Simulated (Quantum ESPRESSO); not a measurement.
Relaxation of cell and atoms, with input and output: Ga (part 3 of 4)

Continued. System: Ga (Cmcm, 2 atoms in the cell). Method: Kohn-Sham DFT of a periodic cell, PBEsol, GBRV 1.5 PBEsol, no spin polarisation (Quantum ESPRESSO 7.5); cutoff 870.76 eV, 7×7×6 k-mesh, fermi-dirac of 0.05 eV. The structure derives from an entry of the Crystallography Open Database.

Geometry of the input (Å; fractional positions):
```
1.4500  -4.0650  0.0000
1.4500  4.0650  0.0000
0.0000  0.0000  3.1700
Ga 0.1330  0.8670  0.7500
Ga 0.8670  0.1330  0.2500
```

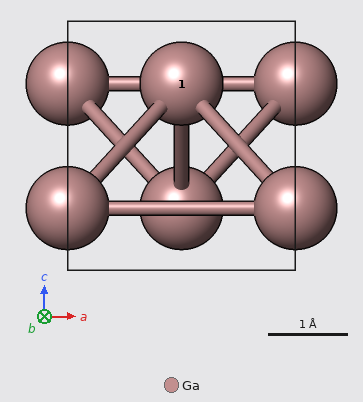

*The structure (ball-and-stick view of the cell 2 times as large as that of the calculation, set on its symmetry axes, along the b axis; atoms are numbered from 1 in the order of the input). An atom can appear more than once, as a periodic image.*

## Log, continued
```
   -78.1473 -78.1360 -78.1284 -78.1248 -78.1063 -78.1048   0.8147   0.8818
     0.9108   1.0626   1.3110   1.3542   1.3967   1.5749   1.5751   1.5776
     3.2042  12.4149  13.5814  18.4113  27.3224  27.4042  27.6248  28.3824
    30.4856  31.5563  33.6985

          k = 0.0000 0.0000 0.5466 (  1602 PWs)   bands (ev):

   -78.1424 -78.1404 -78.1356 -78.1289 -78.1057 -78.1048   0.8220   0.9098
     1.0917   1.1718   1.2758   1.2862   1.3154   1.4193   1.5870   1.6019
     5.1705  12.8440  14.6041  15.2409  22.1740  22.3251  29.2668  30.1447
    31.9663  32.8484  37.7702

          k = 0.0000 0.0000-0.8200 (  1620 PWs)   bands (ev):

   -78.1416 -78.1416 -78.1350 -78.1350 -78.1051 -78.1051   0.8418   0.8418
     1.1800   1.1800   1.2362   1.2362   1.3869   1.3869   1.6023   1.6023
     8.4322   8.4322  17.7794  17.7794  18.2176  18.2176  31.4197  31.4197
    33.7543  33.7543  35.3823

          k = 0.2404 0.0759 0.0000 (  1592 PWs)   bands (ev):

   -78.1482 -78.1331 -78.1248 -78.1240 -78.1096 -78.1078   0.7203   0.9180
     1.0254   1.0684   1.2513   1.3308   1.4209   1.4771   1.5342   1.7078
     3.1221  11.3622  14.3776  21.8258  23.4903  23.8830  27.9844  32.1695
    33.2544  34.9957  36.0156

          k = 0.2404 0.0759 0.2733 (  1594 PWs)   bands (ev):

   -78.1465 -78.1355 -78.1286 -78.1250 -78.1093 -78.1078   0.8645   0.9306
     0.9938   1.1171   1.2705   1.3192   1.3478   1.4798   1.5287   1.6196
     3.7599  12.0555  14.9321  18.9043  22.5259  23.9821  27.0481  29.3636
    33.6997  35.4887  36.0603

          k = 0.2404 0.0759 0.5466 (  1601 PWs)   bands (ev):

   -78.1428 -78.1395 -78.1356 -78.1287 -78.1087 -78.1078   0.8604   0.9743
     1.1430   1.1604   1.1880   1.2589   1.3471   1.4412   1.5447   1.5950
     5.7085  13.3289  14.0699  16.7781  21.3663  23.5524  24.7733  26.2320
    31.5818  33.0164  37.8446

          k = 0.2404 0.0759-0.8200 (  1606 PWs)   bands (ev):

   -78.1420 -78.1420 -78.1340 -78.1340 -78.1081 -78.1081   0.8709   0.8709
     1.1678   1.1678   1.2149   1.2149   1.4272   1.4272   1.5875   1.5875
     8.9519   8.9519  17.1476  17.1476  19.7707  19.7707  27.2271  27.2271
    29.3245  29.3245  40.4181

          k = 0.4807 0.1518 0.0000 (  1607 PWs)   bands (ev):

   -78.1459 -78.1319 -78.1262 -78.1251 -78.1160 -78.1149   0.8073   0.9866
     1.0769   1.1187   1.2021   1.3596   1.3771   1.4230   1.4606   1.6768
     4.7957  11.5972  16.1091  17.1574  19.3912  25.5751  29.0175  32.1560
    32.4966  33.9298  36.5839

          k = 0.4807 0.1518 0.2733 (  1600 PWs)   bands (ev):

   -78.1446 -78.1347 -78.1291 -78.1259 -78.1159 -78.1147   0.9430   0.9716
     1.0574   1.1287   1.2446   1.2968   1.3547   1.4030   1.4818   1.6376
     5.4225  12.2540  16.6581  17.7220  19.7773  20.7993  27.1919  31.1217
    31.5500  33.5038  33.9955

          k = 0.4807 0.1518 0.5466 (  1594 PWs)   bands (ev):

   -78.1427 -78.1393 -78.1343 -78.1282 -78.1155 -78.1146   0.8584   0.9556
     1.0337   1.1324   1.2568   1.3097   1.4370   1.4849   1.5247   1.6095
     7.3196  14.1283  14.8268  18.8125  19.4358  20.7636  22.7193  26.5170
    26.6872  29.3142  34.8207

          k = 0.4807 0.1518-0.8200 (  1592 PWs)   bands (ev):

   -78.1427 -78.1427 -78.1322 -78.1322 -78.1149 -78.1149   0.8429   0.8429
     1.0229   1.0229   1.3405   1.3405   1.5160   1.5160   1.6033   1.6033
    10.4927  10.4927  17.2125  17.2125  21.3424  21.3424  22.7987  22.7987
    25.5422  25.5422  37.6474

          k = 0.7211 0.2277 0.0000 (  1613 PWs)   bands (ev):

   -78.1440 -78.1308 -78.1288 -78.1255 -78.1206 -78.1203   0.8544   0.9531
     1.0005   1.1524   1.1690   1.2611   1.4265   1.4293   1.6383   1.6471
     7.5507  11.2446  12.9113  15.8905  21.0409  26.4032  28.0125  31.2901
    32.0146  33.9960  35.2060

          k = 0.7211 0.2277 0.2733 (  1604 PWs)   bands (ev):

   -78.1430 -78.1347 -78.1289 -78.1274 -78.1208 -78.1200   0.8739   1.0032
     1.0286   1.1336   1.2016   1.3135   1.3302   1.3528   1.6487   1.6862
     8.1531  11.8516  13.5845  16.4187  21.4726  23.1150  26.6889  27.1188
    28.8636  30.9020  36.1229

          k = 0.7211 0.2277 0.5466 (  1597 PWs)   bands (ev):

   -78.1421 -78.1404 -78.1329 -78.1281 -78.1210 -78.1200   0.8111   0.9103
     0.9533   1.0139   1.2720   1.3395   1.4578   1.5656   1.6554   1.7096
     9.9583  13.5838  15.3816  17.6064  18.1781  21.0550  22.9816  24.4335
    25.8273  28.3962  31.8361

          k = 0.7211 0.2277-0.8200 (  1592 PWs)   bands (ev):

   -78.1432 -78.1432 -78.1310 -78.1310 -78.1204 -78.1204   0.8200   0.8200
     0.8817   0.8817   1.3513   1.3513   1.6013   1.6013   1.7257   1.7257
    12.9088  12.9088  16.8529  16.8529  18.5390  18.5390  21.8737  21.8737
    26.6900  26.6900  32.3448

          k = 0.4807-0.0000 0.0000 (  1606 PWs)   bands (ev):

   -78.1468 -78.1322 -78.1253 -78.1248 -78.1156 -78.1153   0.7910   0.9785
     1.0970   1.1555   1.2077   1.2973   1.3882   1.4325   1.4344   1.7005
     4.6047  13.5211  14.6915  17.0035  18.3390  25.3589  28.9491  33.9227
    34.5971  35.3764  35.7624

          k = 0.4807-0.0000 0.2733 (  1609 PWs)   bands (ev):

   -78.1451 -78.1350 -78.1283 -78.1260 -78.1154 -78.1154   0.9284   0.9915
     1.0562   1.1471   1.1717   1.2987   1.4015   1.4287   1.4581   1.6354
     5.2280  14.2649  15.1874  17.4859  18.8810  20.5201  29.3153  29.4484
    32.2349  32.8679  35.5100

          k = 0.4807-0.0000 0.5466 (  1606 PWs)   bands (ev):

   -78.1416 -78.1399 -78.1346 -78.1287 -78.1152 -78.1151   0.8585   0.9326
     1.0659   1.1858   1.2201   1.2665   1.4277   1.5138   1.5275   1.6058
     7.1227  14.5779  16.3735  16.8859  19.6366  20.2980  24.0606  24.5026
    27.1213  28.2693  37.8264

          k = 0.4807-0.0000-0.8200 (  1584 PWs)   bands (ev):

   -78.1417 -78.1417 -78.1332 -78.1332 -78.1149 -78.1149   0.8274   0.8274
     1.0728   1.0728   1.2901   1.2901   1.5419   1.5419   1.5941   1.5941
    10.2985  10.2985  19.3713  19.3713  19.6762  19.6762  22.4208  22.4208
    24.7581  24.7581  40.6183

          k = 0.7211 0.0759 0.0000 (  1596 PWs)   bands (ev):

   -78.1446 -78.1310 -78.1280 -78.1252 -78.1215 -78.1193   0.8574   0.8877
     1.1110   1.1276   1.1783   1.3033   1.3532   1.3911   1.6559   1.6606
     7.1777  12.1992  13.3249  15.9645  18.2996  27.6665  29.3215  31.2404
    32.9230  33.4973  35.0135

          k = 0.7211 0.0759 0.2733 (  1599 PWs)   bands (ev):

   -78.1433 -78.1346 -78.1286 -78.1272 -78.1211 -78.1198   0.9034   0.9883
     1.0280   1.0940   1.1550   1.3079   1.3840   1.4108   1.6285   1.6697
     7.7769  12.8126  13.9954  16.4834  18.8341  22.7300  27.6792  28.9868
    30.1450  31.0347  33.5363

          k = 0.7211 0.0759 0.5466 (  1600 PWs)   bands (ev):

   -78.1416 -78.1402 -78.1334 -78.1283 -78.1208 -78.1203   0.8099   0.8596
     0.9810   1.0819   1.2307   1.3004   1.4992   1.5676   1.6614   1.6978
     9.5832  14.4398  15.7832  17.5043  18.1279  20.2442  22.6992  24.0710
    25.8947  27.9587  32.7327

          k = 0.7211 0.0759-0.8200 (  1608 PWs)   bands (ev):

   -78.1427 -78.1427 -78.1317 -78.1317 -78.1205 -78.1205   0.7595   0.7595
     0.9797   0.9797   1.2935   1.2935   1.6176   1.6176   1.7307   1.7307
    12.5726  12.5726  17.8022  17.8022  18.8250  18.8250  21.7278  21.7278
    24.3953  24.3953  35.3677

          k = 0.9614 0.1518 0.0000 (  1613 PWs)   bands (ev):

   -78.1430 -78.1305 -78.1294 -78.1259 -78.1216 -78.1195   0.8403   0.9319
     1.0672   1.1547   1.1611   1.2743   1.3742   1.4245   1.6192   1.6903
     8.2877  10.4616  11.4527  17.7494  22.3455  25.2948  28.6655  30.9169
    31.7525  32.0739  33.8509

          k = 0.9614 0.1518 0.2733 (  1603 PWs)   bands (ev):

   -78.1423 -78.1349 -78.1290 -78.1275 -78.1213 -78.1196   0.8740   1.0171
     1.0346   1.1298   1.1747   1.2852   1.3614   1.3770   1.6115   1.7094
     8.8926  11.0461  12.1324  18.2789  22.5416  24.1032  25.5816  26.0208
    27.7196  32.0398  33.9239

          k = 0.9614 0.1518 0.5466 (  1600 PWs)   bands (ev):

   -78.1424 -78.1409 -78.1323 -78.1280 -78.1210 -78.1200   0.8151   0.9073
     0.9354   1.0649   1.2183   1.3377   1.4906   1.5644   1.6374   1.7154
    10.6919  12.7904  14.0024  18.3166  19.4880  20.5056  22.3622  25.2655
    27.2995  27.7735  33.0971

          k = 0.9614 0.1518-0.8200 (  1602 PWs)   bands (ev):

   -78.1438 -78.1438 -78.1305 -78.1305 -78.1205 -78.1205   0.7909   0.7909
     0.9297   0.9297   1.3130   1.3130   1.6242   1.6242   1.7208   1.7208
    13.5476  13.5476  15.8483  15.8483  17.6664  17.6664  23.4776  23.4776
    27.8375  27.8375  31.2820

          k =-0.4807-0.3036 0.0000 (  1611 PWs)   bands (ev):

   -78.1437 -78.1311 -78.1283 -78.1260 -78.1169 -78.1142   0.8487   0.9510
     1.0581   1.1649   1.1733   1.3334   1.3730   1.4826   1.4952   1.6204
     5.3700   9.5202  15.5051  19.9581  21.3405  26.2147  28.3847  30.0299
    30.5045  31.9505  33.1169

          k =-0.4807-0.3036 0.2733 (  1600 PWs)   bands (ev):

   -78.1432 -78.1345 -78.1302 -78.1263 -78.1166 -78.1141   0.9589   0.9818
     1.0273   1.1690   1.2604   1.2870   1.3272   1.3810   1.5194   1.6105
     6.0047  10.1719  16.0802  20.4766  20.9609  22.0493  25.3339  29.2193
    30.7762  32.7262  35.2381

          k =-0.4807-0.3036 0.5466 (  1594 PWs)   bands (ev):

   -78.1439 -78.1405 -78.1326 -78.1276 -78.1159 -78.1143   0.8640   0.9372
     1.0581   1.0962   1.2786   1.3322   1.4114   1.4820   1.5471   1.5917
     7.9070  12.0789  15.3096  18.1451  19.5503  22.3099  23.6692  26.1237
    28.7665  31.0799  32.2715

          k =-0.4807-0.3036-0.8200 (  1606 PWs)   bands (ev):

   -78.1446 -78.1446 -78.1305 -78.1305 -78.1150 -78.1150   0.8428   0.8428
     1.0067   1.0067   1.3741   1.3741   1.4668   1.4668   1.6331   1.6331
    11.0704  11.0704  15.1794  15.1794  21.1224  21.1224  25.2003  25.2003
    27.3391  27.3391  34.5113

          k =-0.2404-0.2277 0.0000 (  1593 PWs)   bands (ev):

   -78.1460 -78.1323 -78.1261 -78.1256 -78.1103 -78.1071   0.7586   0.8572
     1.0792   1.1232   1.2291   1.2672   1.4511   1.4947   1.5564   1.6495
     3.5073   9.1092  17.3278  20.9756  24.3301  25.0047  28.2426  30.1867
    31.8655  32.9796  34.3939

          k =-0.2404-0.2277 0.2733 (  1596 PWs)   bands (ev):

   -78.1452 -78.1345 -78.1306 -78.1252 -78.1100 -78.1072   0.8815   0.9098
     1.0105   1.1379   1.2418   1.3336   1.3959   1.4484   1.5041   1.6109
     4.1531   9.7817  17.8195  19.3632  21.6752  24.3659  26.0924  31.4204
    33.8504  34.1518  35.0944

          k =-0.2404-0.2277 0.5466 (  1594 PWs)   bands (ev):

   -78.1447 -78.1397 -78.1344 -78.1275 -78.1091 -78.1074   0.8612   0.9276
     1.0947   1.1843   1.2072   1.2500   1.4034   1.4897   1.5031   1.5926
     6.1030  11.7292  13.7616  19.1539  19.7883  23.4386  26.8193  27.6577
    30.8655  34.2512  35.6275

          k =-0.2404-0.2277-0.8200 (  1602 PWs)   bands (ev):

   -78.1445 -78.1445 -78.1315 -78.1315 -78.1081 -78.1081   0.8450   0.8450
     1.1496   1.1496   1.2037   1.2037   1.4869   1.4869   1.5848   1.5848
     9.3417   9.3417  14.8811  14.8811  22.6353  22.6353  26.6025  26.6025
    30.6737  30.6737  38.1765

          k =-0.0000-0.1518 0.0000 (  1601 PWs)   bands (ev):

   -78.1479 -78.1332 -78.1252 -78.1245 -78.1072 -78.1044   0.7007   0.8056
     0.9669   1.0755   1.2454   1.3324   1.5155   1.5436   1.5886   1.6812
     2.7559   9.7215  15.3650  23.5199  25.8718  27.3600  28.9786  29.7754
    30.7287  31.0639  32.8289

          k =-0.0000-0.1518 0.2733 (  1593 PWs)   bands (ev):

   -78.1465 -78.1353 -78.1296 -78.1247 -78.1068 -78.1044   0.8063   0.8653
     0.9568   1.0578   1.3156   1.3260   1.4394   1.5342   1.5486   1.6138
     3.3984  10.4094  15.9159  18.6333  25.2135  26.5508  29.4345  29.5997
    30.5861  32.0688  33.8598

          k =-0.0000-0.1518 0.5466 (  1604 PWs)   bands (ev):

   -78.1444 -78.1389 -78.1361 -78.1281 -78.1059 -78.1045   0.8199   0.8993
     1.0511   1.1364   1.2672   1.3200   1.3580   1.4686   1.5485   1.6152
     5.3656  12.3729  13.0659  17.7771  19.8715  24.9152  28.4904  31.2232
    31.4982  33.5544  36.9268

          k =-0.0000-0.1518-0.8200 (  1600 PWs)   bands (ev):

   -78.1434 -78.1434 -78.1331 -78.1331 -78.1050 -78.1050   0.8317   0.8317
     1.1123   1.1123   1.2515   1.2515   1.4676   1.4676   1.5866   1.5866
     8.6260   8.6260  15.5307  15.5307  20.7892  20.7892  31.1892  31.1892
    33.5751  33.5751  35.9696

          k = 0.9614-0.0000 0.0000 (  1610 PWs)   bands (ev):

   -78.1426 -78.1302 -78.1296 -78.1261 -78.1223 -78.1191   0.8221   0.9282
     1.1174   1.1546   1.1904   1.2857   1.3154   1.3921   1.6161   1.7180
     9.1873   9.5453  10.9269  20.0110  20.1318  27.8370  29.0276  29.2964
    30.1198  32.4398  32.8111

          k = 0.9614-0.0000 0.2733 (  1602 PWs)   bands (ev):

   -78.1420 -78.1350 -78.1290 -78.1276 -78.1216 -78.1194   0.8849   1.0138
     1.0802   1.0820   1.1335   1.2728   1.3890   1.4439   1.5584   1.7172
     9.8034  10.1174  11.6077  20.4140  20.6845  24.8071  24.8717  26.6890
    29.0758  29.4036  35.1783

          k = 0.9614-0.0000 0.5466 (  1602 PWs)   bands (ev):

   -78.1424 -78.1412 -78.1320 -78.1279 -78.1209 -78.1200   0.8353   0.8402
     1.0193   1.0523   1.2104   1.2953   1.5373   1.5616   1.6157   1.7181
    11.6115  11.8544  13.4993  19.0890  19.3360  20.6254  22.7448  23.6244
    29.1000  29.2617  31.3378

          k = 0.9614-0.0000-0.8200 (  1612 PWs)   bands (ev):

   -78.1441 -78.1441 -78.1303 -78.1303 -78.1205 -78.1205   0.7595   0.7595
     1.0017   1.0017   1.2525   1.2525   1.6463   1.6463   1.7180   1.7180
    14.1475  14.1475  15.0965  15.0965  17.3489  17.3489  25.0577  25.0577
    26.4191  26.4191  33.1822

          k = 1.2018 0.0759 0.0000 (  1609 PWs)   bands (ev):

   -78.1413 -78.1306 -78.1300 -78.1270 -78.1175 -78.1137   0.8680   0.9410
     1.0625   1.1422   1.2187   1.3350   1.3534   1.4487   1.5555   1.5842
     6.2985   7.8258  15.1322  22.6941  23.7535  26.0098  27.2359  28.4614
    28.7706  30.3675  31.6684

          k = 1.2018 0.0759 0.2733 (  1608 PWs)   bands (ev):

   -78.1416 -78.1358 -78.1295 -78.1274 -78.1170 -78.1138   0.9532   1.0272
     1.0377   1.1626   1.1814   1.2519   1.4044   1.4291   1.5253   1.5517
     6.9401   8.4761  15.7218  21.8902  22.6856  23.7719  24.9731  26.5990
    28.8975  30.7556  36.1901

          k = 1.2018 0.0759 0.5466 (  1591 PWs)   bands (ev):

   -78.1439 -78.1423 -78.1307 -78.1276 -78.1160 -78.1142   0.8688   0.9023
     1.0748   1.1585   1.2257   1.3596   1.3720   1.4831   1.5736   1.5764
     8.8455  10.3886  16.0392  17.5751  18.4149  24.5594  25.1089  27.2507
    27.9247  30.3123  33.3660

          k = 1.2018 0.0759-0.8200 (  1598 PWs)   bands (ev):

   -78.1457 -78.1457 -78.1293 -78.1293 -78.1150 -78.1150   0.8094   0.8094
     1.0785   1.0785   1.3036   1.3036   1.4670   1.4670   1.6633   1.6633
    11.9877  11.9877  13.5255  13.5255  20.8482  20.8482  27.5268  27.5268
    29.6372  29.6372  32.0103

          k =-0.2404-0.3795 0.0000 (  1590 PWs)   bands (ev):

   -78.1423 -78.1308 -78.1298 -78.1270 -78.1110 -78.1066   0.7780   0.8710
     1.0597   1.1745   1.2195   1.2784   1.4279   1.5279   1.5449   1.5957
     4.2781   7.1669  20.2434  20.8421  25.1942  26.6330  28.2598  28.5427
    29.0189  30.8457  32.5598

          k =-0.2404-0.3795 0.2733 (  1606 PWs)   bands (ev):

   -78.1430 -78.1353 -78.1310 -78.1265 -78.1105 -78.1068   0.8476   0.9641
     1.0427   1.1478   1.2173   1.3398   1.3997   1.4260   1.4996   1.5898
     4.9349   7.8382  19.7694  21.1676  21.4299  22.8221  27.5865  29.2066
    32.7805  34.0803  34.9345

          k =-0.2404-0.3795 0.5466 (  1594 PWs)   bands (ev):

   -78.1454 -78.1423 -78.1314 -78.1272 -78.1094 -78.1071   0.8663   0.8830
     1.0423   1.1883   1.2358   1.3125   1.3822   1.4808   1.5566   1.5645
     6.8854   9.7900  14.5248  17.3295  22.8403  23.1543  28.8455  29.1655
    30.6324  32.7671  34.8956

          k =-0.2404-0.3795-0.8200 (  1586 PWs)   bands (ev):

   -78.1465 -78.1465 -78.1293 -78.1293 -78.1080 -78.1080   0.8086   0.8086
     1.1219   1.1219   1.2502   1.2502   1.4544   1.4544   1.6368   1.6368
    10.1064  10.1064  12.9792  12.9792  25.3210  25.3210  26.4997  26.4997
    32.3985  32.3985  34.7085

          k =-0.0000-0.3036 0.0000 (  1584 PWs)   bands (ev):

   -78.1446 -78.1318 -78.1277 -78.1263 -78.1079 -78.1036   0.7078   0.8036
     1.0150   1.1615   1.2141   1.2647   1.4960   1.5844   1.6083   1.6181
     3.3318   7.5966  18.5524  24.1890  25.0276  27.6244  28.7066  29.1324
    29.9971  30.8906  31.2706

          k =-0.0000-0.3036 0.2733 (  1593 PWs)   bands (ev):

   -78.1445 -78.1342 -78.1319 -78.1256 -78.1074 -78.1037   0.7667   0.9056
     1.0194   1.0588   1.2770   1.3370   1.4620   1.4713   1.5305   1.6380
     3.9887   8.2781  18.7446  19.5758  23.2255  25.7266  29.3824  30.2709
    31.4890  33.1117  34.3553

          k =-0.0000-0.3036 0.5466 (  1597 PWs)   bands (ev):

   -78.1458 -78.1413 -78.1330 -78.1271 -78.1062 -78.1042   0.8235   0.8678
     0.9901   1.0858   1.2830   1.3695   1.4352   1.4913   1.5353   1.6075
     5.9548  10.2424  13.6448  17.7822  20.9640  27.6112  27.7407  30.9184
    32.7684  33.2368  35.0587

          k =-0.0000-0.3036-0.8200 (  1598 PWs)   bands (ev):

   -78.1461 -78.1461 -78.1303 -78.1303 -78.1050 -78.1050   0.8049   0.8049
     1.0324   1.0324   1.2928   1.2928   1.5444   1.5444   1.5807   1.5807
     9.2030   9.2030  13.4329  13.4329  23.8265  23.8265  30.7877  30.7877
    33.1461  33.1461  35.8715

          k = 1.4422-0.0000 0.0000 (  1602 PWs)   bands (ev):

   -78.1397 -78.1326 -78.1296 -78.1282 -78.1112 -78.1063   0.7690   0.9332
     1.0046   1.1543   1.2905   1.2982   1.4069   1.4645   1.5630   1.5973
     5.1525   5.8987  20.1705  24.0847  24.6017  26.1351  26.9564  28.5650
    29.2923  30.1412  30.7949

          k = 1.4422-0.0000 0.2733 (  1611 PWs)   bands (ev):

   -78.1411 -78.1373 -78.1293 -78.1282 -78.1107 -78.1066   0.8332   1.0140
     1.0361   1.1703   1.1902   1.3421   1.3874   1.4065   1.5187   1.5749
     5.8158   6.5681  20.3383  21.4038  21.5271  24.8086  25.1956  29.9062
    30.6539  34.1328  35.0774

          k = 1.4422-0.0000 0.5466 (  1593 PWs)   bands (ev):

   -78.1450 -78.1440 -78.1295 -78.1277 -78.1095 -78.1071   0.8634   0.8743
     1.0186   1.1855   1.2850   1.3046   1.3791   1.4749   1.5491   1.5767
     7.7651   8.5225  15.3709  16.1204  22.7754  26.2875  26.6601  29.8604
    31.9075  32.3238  34.2393

          k = 1.4422-0.0000-0.8200 (  1582 PWs)   bands (ev):

   -78.1473 -78.1473 -78.1285 -78.1285 -78.1080 -78.1080   0.7919   0.7919
     1.1141   1.1141   1.2876   1.2876   1.4150   1.4150   1.6639   1.6639
    10.9379  10.9379  11.7671  11.7671  25.6937  25.6937  28.0350  28.0350
    31.9128  31.9128  34.9868

          k =-0.0000-0.4554 0.0000 (  1596 PWs)   bands (ev):
```

Run time: the PBEsol cell relaxation behind this (2 atoms in its input) needed 11 min (wall time) on 2 MPI ranks of Arm Neoverse V2. The command was `OMP_NUM_THREADS=1 mpirun -n 2 pw.x -nk 2 -in pw.in > pw.out`. The host was shared with other jobs, which can slow a run.
